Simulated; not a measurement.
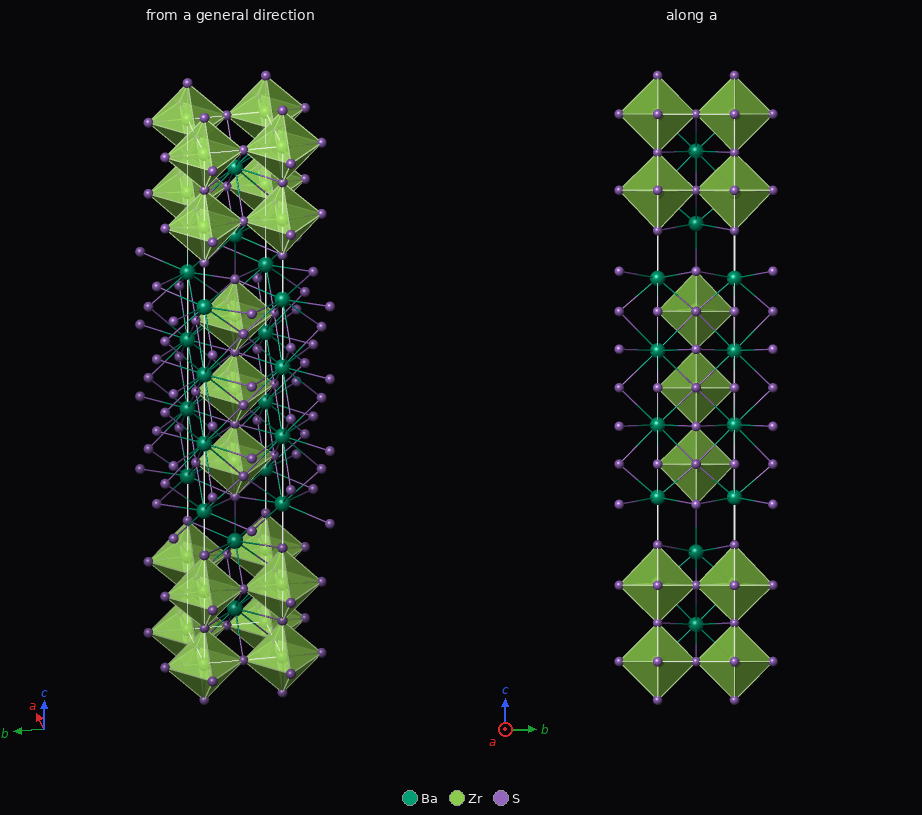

Drawn in the polyhedral manner and seen from a general direction and along the a axis. The edges of the conventional unit cell are marked. Some neighbours outside the box are added.

The composition is Ba₄Zr₃S₁₀.

> Describe the environment of the Zr atoms.

Six S in an octahedral arrangement.

> Is the bonded network molecular, chain-like, layered or three-dimensional?

With all bonds counted the structure is a three-dimensional framework. Leaving out the bonds to Ba, what remains is Zr3S10 layers parallel to (001).

> What are the polyhedra, and do they share corners, edges or faces?

The polyhedra are ZrS6 octahedra; they share corners.

Source of the structure: a structure listed in the Materials Project. Atoms and cell were optimised with DFT, r2SCAN, plane waves, PAW.

The r2SCAN relaxation behind this (17 atoms in its input) took 41 s of wall time on one NVIDIA H100 GPU, with 2 threads of AMD EPYC 7R13 (Zen 3). The host was shared, so the time is rough. The program was a development build.
